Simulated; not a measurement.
# Single-point calculation of AlGaAs2 (part 1 of 2)

AlGaAs2 (slab, 16 atoms in the cell), computed with DFT PBE, scalar-relativistic, plane waves, PAW, no spin polarisation.

The structure derives from a Materials Project entry. It belongs to a series of runs on one base structure; here: (0 1 2) slab cut from the bulk. Figures and captions count atoms from 1; the log counts them from 0 in places.

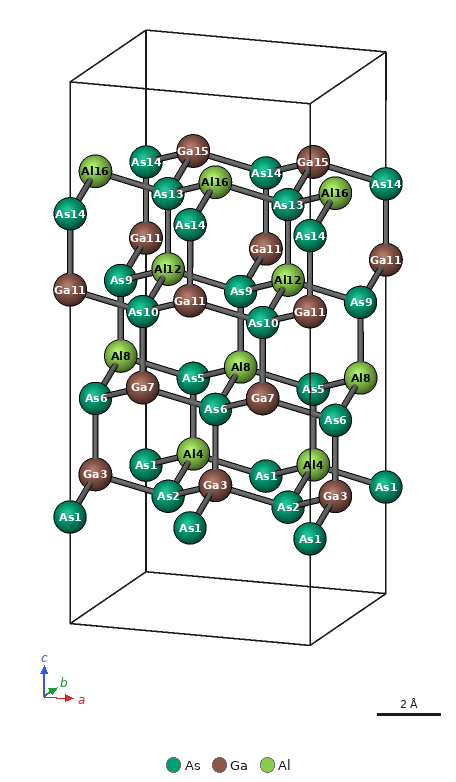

Fig. 1: The structure as given in the input (ball-and-stick view of the 2 × 1 repeat of the cell, with the vacuum cut short, seen slightly off an axis; atoms are numbered from 1 in the order of the input). An atom can appear more than once, as a periodic image.

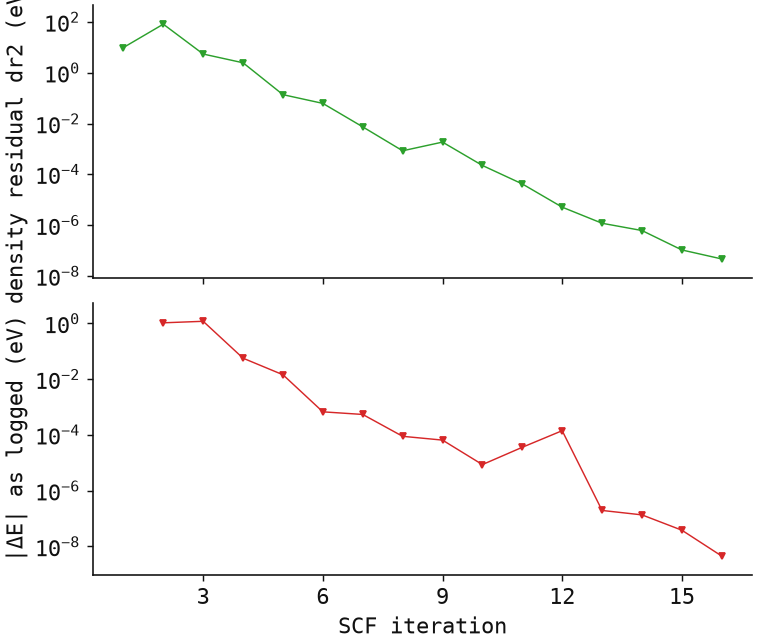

Fig. 2: Convergence of the self-consistent field: density residual dr2 and size of the energy change against the SCF iteration. The residual falls unevenly and jumps up by a factor of two or more 2 times on the way down.

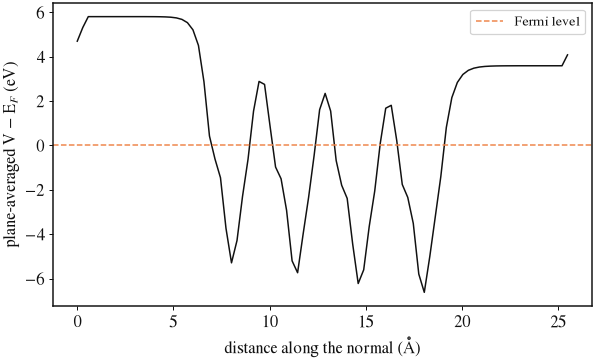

Fig. 3: Plane average of the electrostatic potential energy of an electron across the cell, from the Fermi level. The vacuum level lies 3.59 eV above the Fermi level on the upper side and 5.81 eV on the lower.

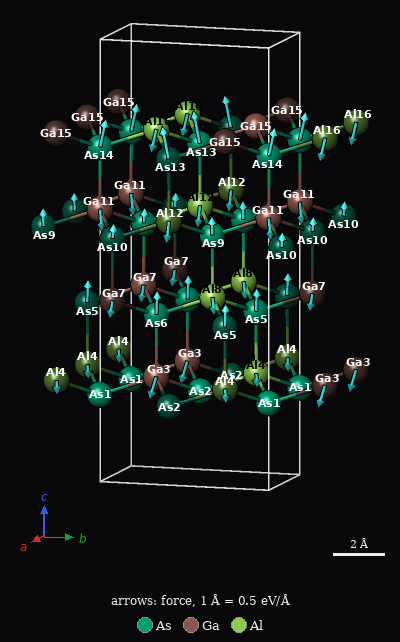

Fig. 4: Forces on the atoms as teal arrows (ball-and-stick view of the cell of the calculation, with the vacuum cut short, seen slightly off an axis; neighbours outside the cell are drawn fainter; atoms are numbered from 1 in the order of the input). The largest act on As13 (0.69 eV/Å); As14 (0.60 eV/Å); Al16 (0.51 eV/Å); As6 (0.51 eV/Å), among others. The geometry is not a stationary point of this energy.

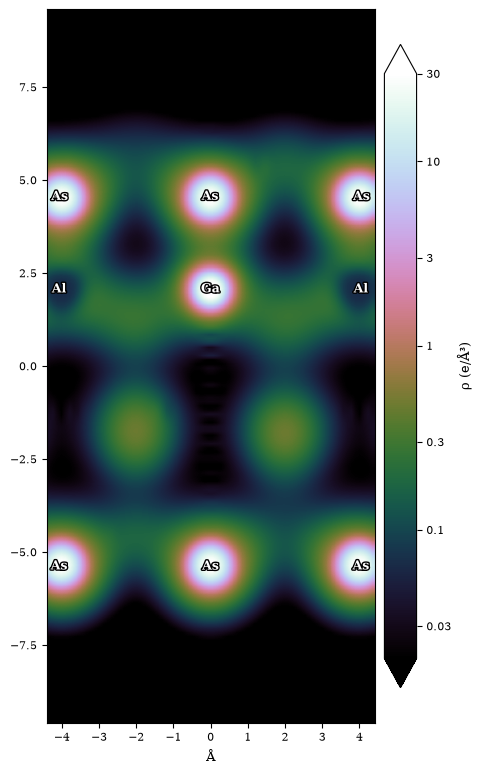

Fig. 5: Valence pseudo-density on the (110) plane of the calculation cell, a cut from vacuum to vacuum. The section cuts through As, Ga and Al sites. Al–As (2.48 Å): ρ at the midpoint is about 0.43 e/Å³. Ga–As (2.49 Å): ρ is about 0.44 e/Å³ halfway. The density dies away to nearly zero in the vacuum. The plotted fields are those of the smooth pseudo-waves, so they aren't physical inside the PAW spheres.

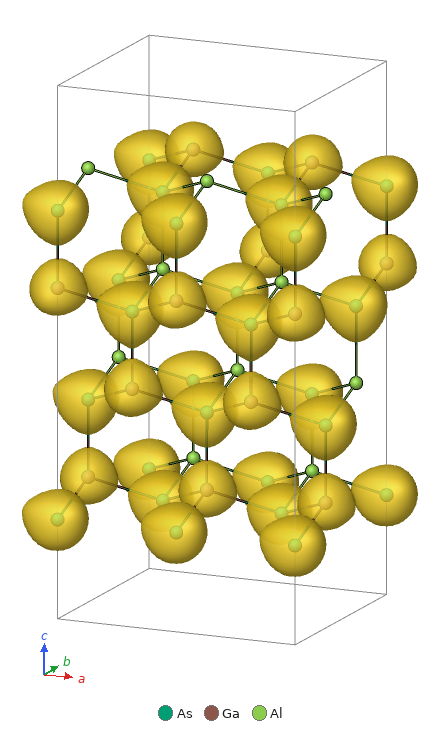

Fig. 6: Isosurface of the valence pseudo-density at 0.5 e/Å³ (yellow), seen slightly off an axis. Sticks mark near contacts. At this value the density breaks into separate islands; it holds about 75 % of the electrons treated as valence (semicore included). It is pinched off along the Al–As (2.48 Å) and Ga–As (2.49 Å) contacts. On the grid the lowest density along these lines, outside the cores, is 0.34 e/Å³ (Al–As, 2.48 Å) and 0.41 e/Å³ (Ga–As, 2.49 Å).

The input that produced these results follows, with the program's output.

## Input file
```yaml
crystal:
  lattice:
    - [4.0571817204, 0.0, 0.0]
    - [0.0, 7.0258854837, 0.0]
    - [0.0, 0.0, 25.7707500637]
  atoms:
    - { symbol: As, position: [0.0, 0.9987207025, 0.2910276178] }
    - { symbol: As, position: [0.5, 0.5009152336, 0.2912391933] }
    - { symbol: Ga, position: [0.0, 0.3328257458, 0.3232387931] }
    - { symbol: Al, position: [0.5, 0.8339765658, 0.323349744] }
    - { symbol: As, position: [0.5, 0.8319895352, 0.4195684972] }
    - { symbol: As, position: [0.0, 0.3341840663, 0.4197800727] }
    - { symbol: Ga, position: [0.5, 0.1660945785, 0.4517796725] }
    - { symbol: Al, position: [0.0, 0.6672453985, 0.4518906234] }
    - { symbol: As, position: [0.0, 0.6652583678, 0.5481093766] }
    - { symbol: As, position: [0.5, 0.1674528989, 0.548320952] }
    - { symbol: Ga, position: [0.0, 0.9993634111, 0.5803205519] }
    - { symbol: Al, position: [0.5, 0.5005142311, 0.5804315028] }
    - { symbol: As, position: [0.5, 0.4985272005, 0.676650256] }
    - { symbol: As, position: [0.0, 0.0007217316, 0.6768618314] }
    - { symbol: Ga, position: [0.5, 0.8326322438, 0.7088614313] }
    - { symbol: Al, position: [0.0, 0.3337830638, 0.7089723822] }
basis:
  ecutwfc: 420
kpoints:
  mp_grid: { grid: [7, 4, 1] }
hamiltonian:
  xc: pbe
scf:
  occupations: { method: gaussian, width: 0.05 }
output:
  forces: true
  stress: true
  eigenvalues: true
  write_density: true
  write_potential: true
  elf: true
  volumetric_format: npy
efield:
  axis: 3
  dipole_correction: true
  ramp_width: 0.04
```

Launched with:
```bash
dft run input.yaml --threads 2 --pin off --max-ram 5120MiB --backend cpu --events-out ev --progress --plain --runs-dir out
```

## The program's output
```
Engine: dft, x86_64-unknown-linux-gnu
Pseudopotentials: kind: paw
Pseudopotential: As, paw, valence charge 15, recommended cutoff 420 eV (normal), As.paw
Pseudopotential: Ga, paw, valence charge 13, recommended cutoff 420 eV (normal), Ga.paw
Pseudopotential: Al, paw, valence charge 3, recommended cutoff 420 eV (normal), Al.paw
Functional definition: PBE
  parameter kappa = 0.804
  parameter beta = 0.06672455060314922
  exchange = pbe_x(kappa = kappa, mu = beta*pi^2/3)
  correlation = pbe_c(beta = beta)
Crystal: 16 atoms, lattice volume = 734.603 Å³
Basis set: ecut = 420 eV, 14337 PW (Γ), exchange–correlation on 60×96×360 points (8 copies of the dense FFT grid, shifted against one another)
Bands: 111, of which v1, the nominal top of the filled ones, is band 92 counted from 1 (91 counted from 0)
Symmetry: 2 space group operations
Space group: Pm (ITA 6), of the structure as read, at distance tolerance 9.0e-5 Å
k-points: 12 of 28 (time reversal used)
Non-local potential: As, projectors of the file, l = 0: 2, l = 1: 2, l = 2: 3, l = 3: 1
Non-local potential: Ga, projectors of the file, l = 0: 2, l = 1: 2, l = 2: 3, l = 3: 1
Non-local potential: Al, projectors of the file, l = 0: 2, l = 1: 2, l = 2: 1
PAW form: soft (Blöchl's): semilocal exchange-correlation on the pseudo side does not see the compensation charge
PAW one-centre angular grid: As, 590 points (default); XC on 64 Gauss nodes
PAW one-centre angular grid: Ga, 590 points (default); XC on 64 Gauss nodes
PAW one-centre angular grid: Al, 110 points (default); XC on 64 Gauss nodes
Initial density: superposition of atomic densities (neutral atoms: chi_scale 0, normalization atom), corrected by the library's trained network
Initial wavefunctions: pseudopotential atomic-orbital guess
Functional: x = pbe(κ = 0.804, μ = 0.2195149727645171), c = pbe(β = 0.06672455060314922)
```

The PBE single point behind this (16 atoms in its input) needed 2.6 min on 2 threads of Intel Xeon at 2.5 GHz (Skylake/Cascade Lake), with a peak memory of 1.6 GiB. The host was shared, and the program was a development build.
